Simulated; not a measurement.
A periodic structure is given below.

```cif
data_structure
_symmetry_space_group_name_H-M 'P -1'
_symmetry_Int_Tables_number 2
_cell_length_a 2.5296
_cell_length_b 2.6659
_cell_length_c 2.7515
_cell_angle_alpha 115.305
_cell_angle_beta 100.992
_cell_angle_gamma 106.330
_cell_volume 15.03
loop_
_atom_site_label
_atom_site_type_symbol
_atom_site_symmetry_multiplicity
_atom_site_Wyckoff_symbol
_atom_site_fract_x
_atom_site_fract_y
_atom_site_fract_z
_atom_site_occupancy
Pt1 Pt 1 a 0.00000 0.00000 0.00000 1
```

> Say what kind of structure these coordinates give.

The element is platinum. The lattice is primitive triclinic and the space group P-1 (No. 2). The cell holds one atom. The coordination, counted out to bonding distance, is Pt 6. Some metal-metal contacts may not be counted.

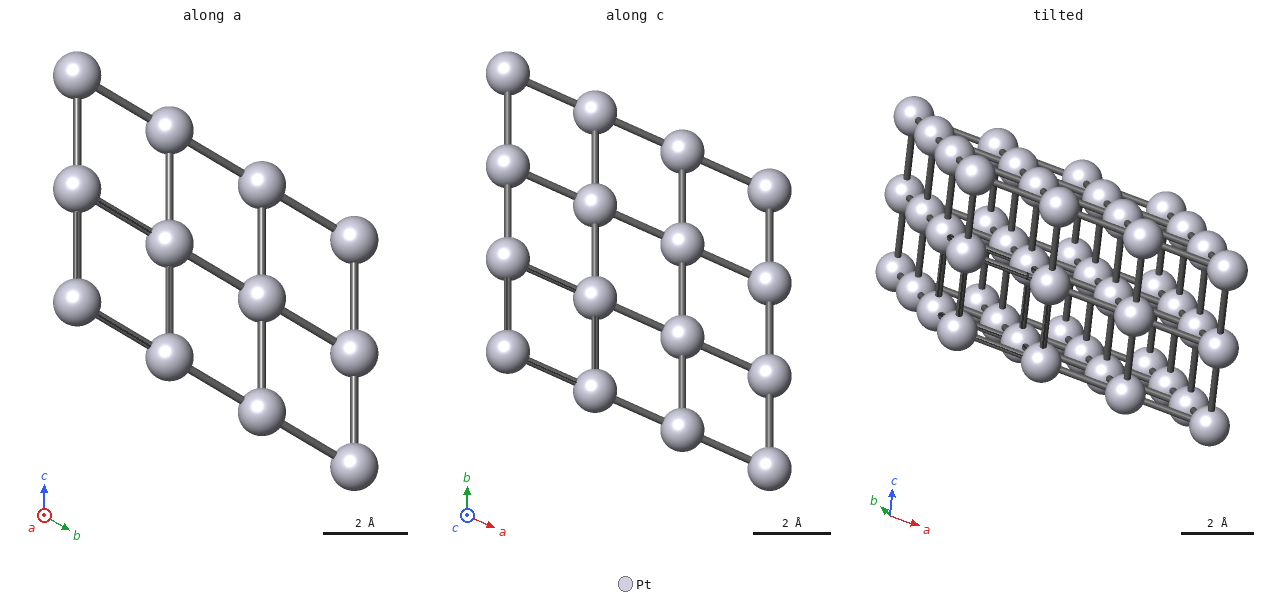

The crystal in a ball-and-stick representation, seen along the a axis, along the c axis and slightly off an axis. One conventional unit cell is drawn solid; the view covers 3×3×2 cells. Colours: platinum light grey.

It goes back to a structure listed in the Materials Project. The cell was then strained or its atoms displaced on purpose. It went into a calculation with the program.

At this level of theory the run's own cell isn't at rest (compressed, at 9 GPa), so its distances can differ from those at equilibrium, the more so the softer the solid.

Timing: the PBEsol single point behind this took 10 s on one thread of Intel Xeon 6975P-C (Granite Rapids), with a peak memory of 0.7 GiB. The command was `dft run input.yaml --threads 1 --pin off --max-ram 2560MiB --backend cpu --events-out ev --progress --plain --runs-dir out`. The host was shared, and the program was a development build.
